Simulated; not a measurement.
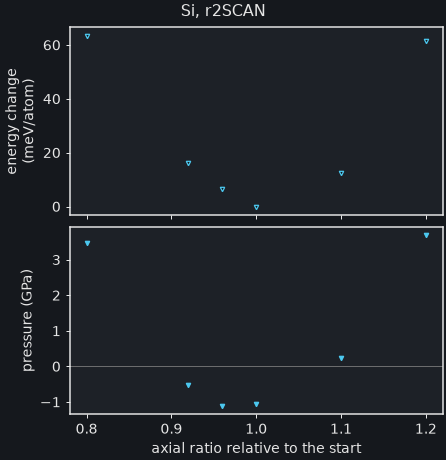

The figure shows the energy change and pressure against relative axial ratio for Si, space group P6_3/mmc (No. 194).

Starting cell:
```xyz
2
Lattice="2.6656 0.0000 0.0000 -1.3328 2.3085 0.0000 0.0000 0.0000 4.5063" Properties=species:S:1:pos:R:3 pbc="T T T"
Si    0.0000    1.5390    1.1266
Si    1.3328    0.7695    3.3797
```

Computed with an electronic-structure code: deformation of a crystal at fixed volume, lengths along the axis scaled against those across it, fractional coordinates fixed, by plane-wave density functional theory with PAW datasets, free energies less that of the undisturbed cell, pressure positive in compression; scalar-relativistic. Level: r2SCAN, no spin polarisation.

wave cutoff 500 eV; k mesh 24×24×12; occupations Gaussian; smearing width 0.15 eV; k shift (0, 0, 0) (mesh steps); start as given; path axial; axis direction (0, 0, 1) (Cartesian unit vector).

The points at relative axial ratio 0.85 and 1.05 are left out of the plot. What values does the calculation give there?

```csv
axial ratio relative to the start,energy change (meV/atom),pressure (GPa)
0.85,41.38,1.426
1.05,2.93,-0.665
```

Keep in mind: reference crystal is not relaxed; the atomic fractions, and in a volume scan the shape, are frozen while scaling, which makes layered, chain and framework solids too stiff.

Run times: 8 of the runs behind this (r2SCAN single point; inputs of 2 atoms) took 12 to 17 s of wall time each (median 12 s), on one thread of Arm Neoverse V2. Launch command: `dft run input.yaml --threads 1 --pin off --max-ram 2560MiB --backend cpu --events-out ev --progress --plain --runs-dir out`. The hosts were shared, and the program was a development build.
